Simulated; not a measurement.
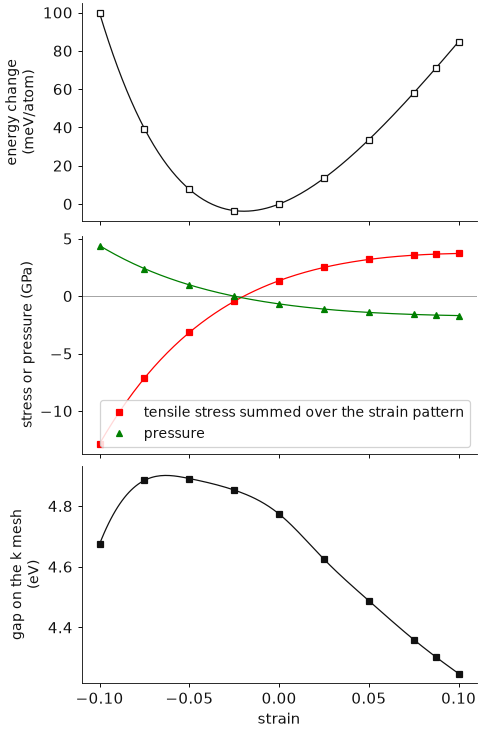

Calculation: homogeneous strain of a crystal along one Voigt pattern with engineering shear, fractional coordinates fixed, by plane-wave density functional theory with PAW datasets, free energies less that of the undisturbed cell, pressure positive in compression; scalar-relativistic. Level: PBEsol, no spin polarisation.

wave cutoff 420 eV; k mesh 6×6×6; occupations Gaussian; smearing width 0.05 eV; k shift (0, 0, 0) (mesh steps); start as given; strain pattern (1, 1, 0, 0, 0, 0) (xx yy zz yz xz xy with engineering shear).

Starting cell:
```
CELL_PARAMETERS angstrom
0.00000 3.51000 3.51000
3.51000 0.00000 3.51000
3.51000 3.51000 0.00000
ATOMIC_POSITIONS crystal
Cs 0.00000 0.00000 0.00000
Cl 0.50000 0.50000 0.50000
```

Energy change, tensile stress summed over the strain pattern, pressure and gap on the k mesh against strain for CsCl, space group Fm-3m (No. 225).

The energy falls towards negative values, so the start isn't a stationary minimum along this path. The energy change is 100 meV/atom at strain −0.1000 and 85 meV/atom at 0.1000; the lowest computed point is at strain −0.0250 (−3 meV/atom). The tensile stress summed over the strain pattern rises from −12.8 GPa at strain −0.1000 to 3.7 GPa at 0.1000, and changes sign near −0.019. The pressure falls from 4.399 GPa at strain −0.1000 to −1.690 GPa at 0.1000, and changes sign near −0.025. The gap on the k mesh stays open and runs from 4.675 eV at strain −0.1000 to 4.248 eV at 0.1000, with its largest value, 4.891 eV, at −0.0500.

Note: reference crystal is not relaxed.

Time and hardware: 10 of the runs behind this (PBEsol single point; inputs of 2 atoms) needed 0.97 to 1.7 s of wall time each (median 1.5 s), on one thread (processor not recorded). The program was a development build.
